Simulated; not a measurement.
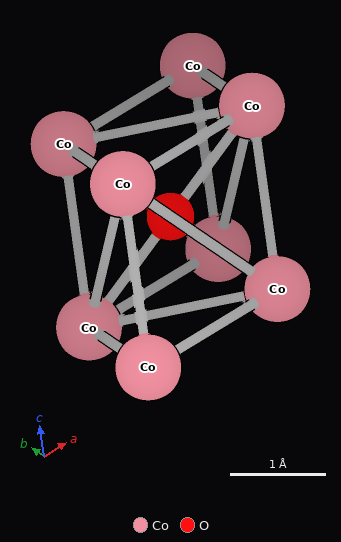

Fig. 1: The input geometry (ball-and-stick view of the reduced cell, seen slightly off an axis). An atom can appear more than once, as a periodic image.

CoO: single-point calculation

CoO (R-3m, 2 atoms in the cell), computed with DFT, PBEsol, plane waves, PAW, spin-polarised.

The structure derives from an entry of the Crystallography Open Database. Some settings of this run were made unusual or wrong on purpose.

### Output
```
Engine: dft, x86_64-unknown-linux-gnu
Pseudopotentials: kind: paw
Pseudopotential: Co, paw, valence charge 17, recommended cutoff 420 eV (normal), Co.paw
Pseudopotential: O, paw, valence charge 6, recommended cutoff 420 eV (normal), O.paw
Functional definition: PBEsol
  exchange = pbesol_x
  correlation = pbesol_c
Crystal: 2 atoms, lattice volume = 6.118 Å³
Basis set: ecut = 420 eV, 119 PW (Γ), exchange–correlation on 30×30×30 points (8 copies of the dense FFT grid, shifted against one another)
Bands: 17, of which v1, the nominal top of the filled ones, is band 12 counted from 1 (11 counted from 0)
Symmetry: 4 space group operations
Space group: C2/m (ITA 12), of the structure as read, at distance tolerance 1.8e-5 Å
Magnetic group: BNS 12.58 (UNI 65), of the structure as read, at distance tolerance 1.8e-5 Å
k-points: 589 of 2160
Non-local potential: Co, projectors of the file, l = 0: 3, l = 1: 2, l = 2: 3, l = 3: 1
Non-local potential: O, projectors of the file, l = 0: 2, l = 1: 2, l = 2: 1
PAW form: soft (Blöchl's): semilocal exchange-correlation on the pseudo side does not see the compensation charge
PAW frozen core: Co, regenerated for the run's functional, and the local potential with it (the file was generated under x = pbe(κ = 0.804, μ = 0.2195149727645171), c = pbe(β = 0.06672455060314922))
PAW frozen core: O, regenerated for the run's functional, and the local potential with it (the file was generated under x = pbe(κ = 0.804, μ = 0.2195149727645171), c = pbe(β = 0.06672455060314922))
PAW one-centre angular grid: Co, 590 points (default); XC on 64 Gauss nodes
PAW one-centre angular grid: O, 110 points (default); XC on 64 Gauss nodes
Initial density: superposition of atomic densities (chi_scale 0.1, normalization cell, long waves kept (reshape's long-wave potential 0.00 eV rms))
Starting moments: Σ|m| = 2.89 μB on 2 of 2 sites
Initial wavefunctions: pseudopotential atomic-orbital guess
Functional: x = pbesol(κ = 0.804, μ = 0.12345679012345678), c = pbesol(β = 0.046)
SCF iter   1: F=—  HF=-5552.938167 eV  |F-HF|=—  |Δ(HF+E_count)|=         —  Δρ=6.18e-1 (↑3.61e-1 ↓6.18e-1)  dr2=3.07e0  dr2_m=1.22e1  M=0.100 μB ∫|m|=0.130 μB  β_m=0.30  ethr=3.10e-3  ⟨swp⟩=4.4  Hψ=86143  notcnv=0
Mixer restart at iter 1: flushing history
preconditioner: auto → none  [metal: Δε(μ)=0.004 eV  Ē_g=27.423 eV  σ=0.100 eV  W_gap=0.02  n_scr=0 (ndim 8)  ℏωp=58.1 eV  f_vac=0.000  D(μ)=0.48/eV (n_scr^D=6)]
SCF iter   2: F=—  HF=-5581.696757 eV  |F-HF|=—  |Δ(HF+E_count)|=    2.88e1  Δρ=4.20e-1 (↑2.78e-1 ↓4.20e-1)  dr2=1.01e0  dr2_m=6.39e0  M=0.060 μB ∫|m|=0.077 μB  β_m=0.64  ethr=3.10e-3  ⟨swp⟩=3.1  Hψ=50622  notcnv=0  defer=1453
SCF iter   3: F=—  HF=-5620.992811 eV  |F-HF|=—  |Δ(HF+E_count)|=    3.93e1  Δρ=5.87e-2 (↑3.73e-2 ↓5.87e-2)  dr2=2.41e-1  dr2_m=9.63e-3  M=0.002 μB ∫|m|=0.005 μB  β_m=0.62  ethr=3.10e-3  ⟨swp⟩=3.4  Hψ=43730  notcnv=0  defer=1453
SCF iter   4: F=—  HF=-5621.221492 eV  |F-HF|=—  |Δ(HF+E_count)|=   2.29e-1  Δρ=2.86e-2 (↑2.41e-2 ↓2.86e-2)  dr2=8.19e-2  dr2_m=5.15e-4  M=-0.000 μB ∫|m|=0.001 μB  β_m=0.52  ethr=1.05e-3  ⟨swp⟩=3.4  Hψ=49557  notcnv=0  defer=1461
SCF iter   5: F=—  HF=-5621.186728 eV  |F-HF|=—  |Δ(HF+E_count)|=   3.48e-2  Δρ=5.98e-3 (↑4.98e-3 ↓5.98e-3)  dr2=3.34e-3  dr2_m=4.67e-5  M=0.000 μB ∫|m|=0.001 μB  β_m=0.71  ethr=3.56e-4  ⟨swp⟩=2.8  Hψ=31918  notcnv=0  defer=1463
SCF iter   6: F=—  HF=-5621.188009 eV  |F-HF|=—  |Δ(HF+E_count)|=   1.28e-3  Δρ=7.59e-4 (↑5.55e-4 ↓7.59e-4)  dr2=3.78e-5  dr2_m=2.07e-6  M=0.000 μB ∫|m|=0.000 μB  β_m=0.75  ethr=1.45e-5  ⟨swp⟩=2.9  Hψ=35015  notcnv=0  defer=1461
SCF iter   7: F=—  HF=-5621.188327 eV  |F-HF|=—  |Δ(HF+E_count)|=   3.18e-4  Δρ=2.87e-4 (↑2.06e-4 ↓2.87e-4)  dr2=7.80e-6  dr2_m=1.31e-7  M=0.000 μB ∫|m|=0.000 μB  β_m=0.82  ethr=1.64e-7  ⟨swp⟩=2.2  Hψ=33539  notcnv=0  defer=1461
SCF iter   8: F=—  HF=-5621.188331 eV  |F-HF|=—  |Δ(HF+E_count)|=   4.42e-6  Δρ=1.05e-4 (↑8.21e-5 ↓1.05e-4)  dr2=1.19e-6  dr2_m=8.58e-9  M=0.000 μB ∫|m|=0.000 μB  β_m=0.91  ethr=3.39e-8  ⟨swp⟩=2.3  Hψ=30939  notcnv=0  defer=1461
SCF iter   9: F=—  HF=-5621.188332 eV  |F-HF|=—  |Δ(HF+E_count)|=   7.96e-7  Δρ=1.10e-5 (↑7.92e-6 ↓1.10e-5)  dr2=1.10e-8  dr2_m=1.55e-10  M=0.000 μB ∫|m|=0.000 μB  β_m=0.89  ethr=5.16e-9  ⟨swp⟩=2.6  Hψ=31861  notcnv=0  defer=1461
SCF iter  10: F=-5621.188332 eV  HF=-5621.188332 eV  |F-HF|=3.83e-10  |Δ(HF+E_count)|=  2.35e-10  Δρ=1.93e-6 (↑1.93e-6 ↓1.89e-6)  dr2=4.31e-10  dr2_m=5.86e-13  M=0.000 μB ∫|m|=0.000 μB  ethr=4.77e-11  ⟨swp⟩=7.6  Hψ=98006  notcnv=0
SCF 1 converged in 10 iterations: F = -5621.188332 eV  dr2 = 4.31e-10
  greatest PAW one-centre occupation: 1.022 electrons in one spin orbital (limit 2), on the Co atom at site 0 (counted from 0), in its partial waves of l = 1
```

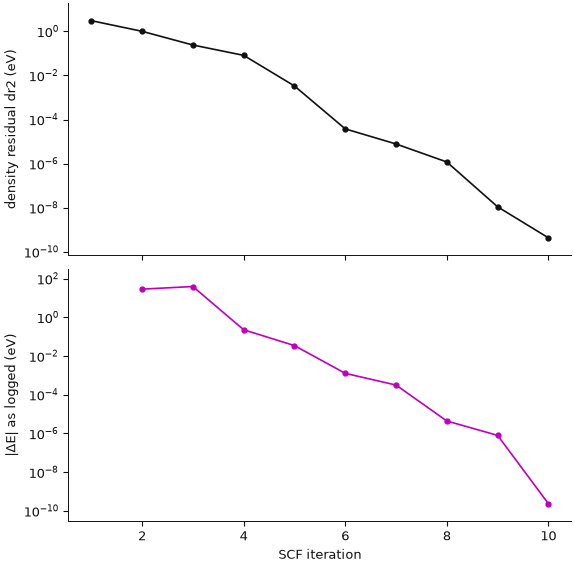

Fig. 2: Convergence of the self-consistent field: density residual dr2 and size of the energy change against the SCF iteration. The residual falls at every step.

```
WARN: the starting moments were not kept: the SCF closed with an absolute magnetisation of 1.3e-7 μB, where they sum to 2.89 μB in size (2 sites). That is at most 0.1 of that sum. Measured as dr2_m measures the in/out step, that magnetisation stands 1.7e-14 eV from none, at or under the dr2_threshold of 1.0e-7 eV: it is no larger than a step whose dr2_m would equal this threshold. The system may hold no moment; this SCF shows only that its start led to no more than that. To try another start: raise the starting moments (crystal.atoms[].spin, magnetization.per_species, magnetization.initial_magnetization, or on a non-collinear deck that types none of these the spinor_matrix: blocks that start its atoms; where the total moment is fixed, keep their sum and leave initial_magnetization as it is; typed ones take the place of any that the run laid by itself, positive ones on a crystal's lanthanoids without a Hubbard term where scf.initial_density.shell_occupations: [] is typed) or, if the notice of its spin-set hold's release reads "site moments contracting" or "site moments show no strong build", lengthen the hold (scf.mixing.spin_hold: { on: { confirm: 4 } }). Each may lead to a state that holds a moment. A second SCF, from the converged charge density, with the starting moments and any scf.initial_density.shell_occupations laid on it anew, would have followed, and was not run: the deck does not ask for one (magnetization.retry_lost_moments is false, the default). To let it run, set magnetization.retry_lost_moments: true and run the deck again, where that key's refused combinations let it; where memory then withholds it, that run's warning says so.
SCF converged after 10 iterations
Magnetization: 0.0000 μB (11.5000 up, 11.5000 down)
Absolute magnetization: 0.0000 μB (∫|ρ↑−ρ↓|, with the PAW one-centre terms)
Spin contamination: 0.0000 ħ² per cell (⟨S²⟩ above its minimum at these occupations)
Per-site moments (μB) at R_I (Å): [(4.941035937330779e-8, 0.6001718542927719), (2.3114223645067393e-8, 0.6001718542927719)]
Free energy (F): -5621.188332 eV
Harris-Foulkes:  -5621.188332 eV  (|F-HF|=3.83e-10)
Internal energy: -5621.187123 eV  (E = F + TS)
E sigma→0 (E₀):  -5621.187727 eV
Entropy (-TS):   -0.001209 eV (-0.605 meV/atom)
Fermi energy:    54.129300 eV
--- Per-component energies (eV) ---
  E_band       = 446.063493
  E_kinetic    = 718.061997
  E_local      = -1580.790049  (includes V_loc(G=0)·N_el)
  E_nonlocal   = 608.850005
  E_hartree    = 827.268047
  E_xc         = -245.702964
  E_vxc        = -318.456818  (∫ρ·V_xc dr)
  E_paw        = -1701.967116  (= ΣΔE_a)
  E_vpaw       = -636.141719  (= ΣTr[D̂ρ^β])
  E_aug_tail   = 0.003590  (compensation charges beyond the density's cutoff)
  E_ewald      = -4247.134339
  E_core_change = 0.223707  (= ΣΔE_core)
  E_smearing   = -0.001209  (= −TS)
  E_closure    = 0.000000  (closes the sum)
  Σ components = -5621.188332   (vs F -5621.188332, Δ=0.00e0)
--- Forces (eV/Å), atoms counted from 1 ---
  atom   1  Co     0.00000000     0.00000000     0.00000000
  atom   2  O      0.00000000     0.00000000     0.00000000
  max |Σ_I F_I| component: 3.94e-31 eV/Å
--- Stress (GPa, compression-positive) ---
     2352.851325      -1.268585       1.329951
       -1.268585    2354.316161       0.767848
        1.329951       0.767848    2230.487131
  P = ⅓ Tr σ = 2312.5515 GPa (23125.515 kbar)
--- Band table (eV; the first three rows and the last of 1178) ---
  k-point 0 ↑: bands = ["-46.8064", "-9.1792", "-9.1778", "-8.4725", "18.0194", "42.3083", "42.3119", "43.3357", "43.3402", "44.4083", "45.1797", "46.1893", "46.1991", "69.1115", "70.5414", "84.5344", "84.5408"]
  k-point 1 ↑: bands = ["-46.7523", "-9.1962", "-9.1947", "-8.6594", "18.3134", "41.4180", "41.4215", "42.8440", "42.8457", "43.0622", "45.9442", "47.9622", "47.9710", "69.3002", "71.0005", "84.4608", "84.4675"]
  k-point 2 ↑: bands = ["-46.5974", "-9.2438", "-9.2420", "-9.1744", "19.1471", "39.1086", "39.1134", "40.8762", "43.5312", "43.5345", "46.6434", "50.7131", "50.7219", "69.8756", "71.7884", "84.1161", "84.1232"]
  k-point 588 ↓: bands = ["-45.8929", "-12.5044", "-9.1963", "-8.8544", "26.1352", "29.4033", "33.1514", "35.2172", "47.9404", "48.8889", "52.4851", "59.1801", "60.1528", "61.7128", "73.8972", "77.9119", "79.3848"]
```

The run was set up as follows.

### Input
```yaml
crystal:
  lattice:
    - [2.1251102, 0.0, -0.00016735]
    - [-1.0625551, 1.84039943, 0.0]
    - [1.06242716, 0.6133926, 1.56414934]
  atoms:
    - { symbol: Co, position: [0.0, 0.0, 0.0], spin: 2.57 }
    - { symbol: O, position: [0.0, 0.5, 0.5], spin: 0.32 }
basis:
  ecutwfc: 420
kpoints:
  mp_grid: { grid: [12, 12, 15] }
hamiltonian:
  xc: pbesol
scf:
  occupations: { method: gaussian, width: 0.1 }
  max_iter: 50
output:
  forces: true
  eigenvalues: true
  stress: true
magnetization:
  spin_polarized: true
```

Launched with:
```bash
dft run input.yaml --threads 2 --pin off --max-ram 5120MiB --backend cpu --events-out ev --progress --plain --runs-dir out
```

### What the run reported

```tsv
quantity	value
outcome	converged
space group (tolerance 0.01 Å)	R-3m (166)
electrons treated	23
free energy	−5621.1883 eV
Fermi energy	54.129 eV
gap on the k-point mesh	none (metallic)
net moment of the cell	0.00 μB
integrated absolute moment	0.00 μB
pressure	2312.55 GPa
largest force (length of the vector)	under 0.001 eV/Å
hardware	2 threads of AMD EPYC (Zen 3), 189 GiB of memory available, shared host
wall time	28 s (CPU time 41 s)
peak memory	0.45 GiB
```

### What went wrong

This input holds a deliberate fault: a lattice far too small (`crystal.lattice`). The atoms are squeezed together and the pressure is enormous. The run converged all the same; its numbers are those of the faulty input and shouldn't be used. Warnings of the run: starting moments were lost or changed.
